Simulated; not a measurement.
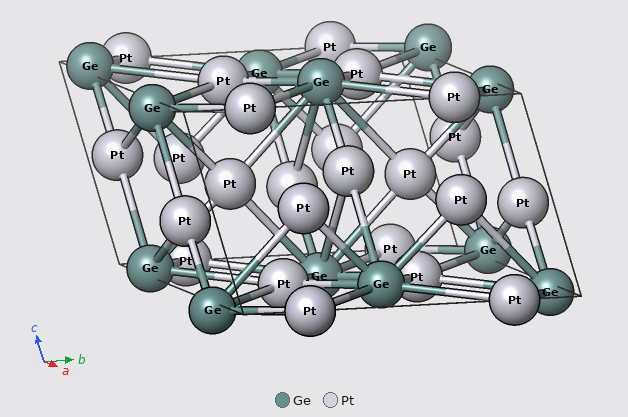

This ball-and-stick model is shown slightly off an axis. The conventional unit cell is drawn as a box. Cell: a = 7.96 Å, b = 7.94 Å, c = 5.54 Å, α = 90.00°, β = 134.10°, γ = 90.00°.

It goes back to a structure listed in the Materials Project. Earlier steps of the study may have refined or changed the cell and positions. A calculation with the program used it as input.

> Summary of the structure:

Composition: GePt3. Space group: C2/m (No. 12). Lattice: base-centred monoclinic. Content of the cell: 4 Ge, 12 Pt (Z = 4).

Level of theory and settings: DFT PBE, scalar-relativistic, plane waves, PAW, a 420 eV plane-wave basis, k-points about 0.17 Å⁻¹ apart, Gaussian smearing of 0.1 eV, no spin polarisation.

> Is the electronic structure metallic or gapped?

A metal: bands cross the Fermi level.

> State the Bader charges by element.

Ge +0.87 e; Pt -0.31 to -0.28 e.

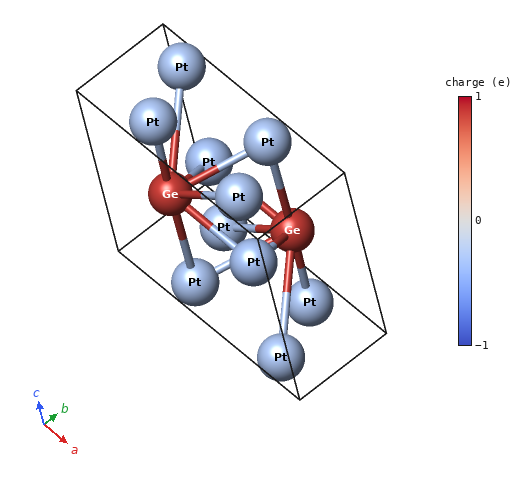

The atoms coloured by those charges. The run's cell of 8 atoms is drawn, so axes and origin can differ from the first picture.

> Is the structure relaxed at this level of theory?

Yes. All forces vanish to within 0.01 eV/Å. The pressure is 0.0 GPa, close to zero.

Time and hardware: the PBE single point behind this (8 atoms in its input) took 71 s of wall time on 4 threads of Intel Xeon Platinum 8488C (Sapphire Rapids), with a peak memory of 2.5 GiB. Command: `dft run input.yaml --threads 4 --pin off --max-ram 8192MiB --backend cpu --events-out ev --progress --plain --runs-dir out`. The host was shared with other jobs. The program was a development build.
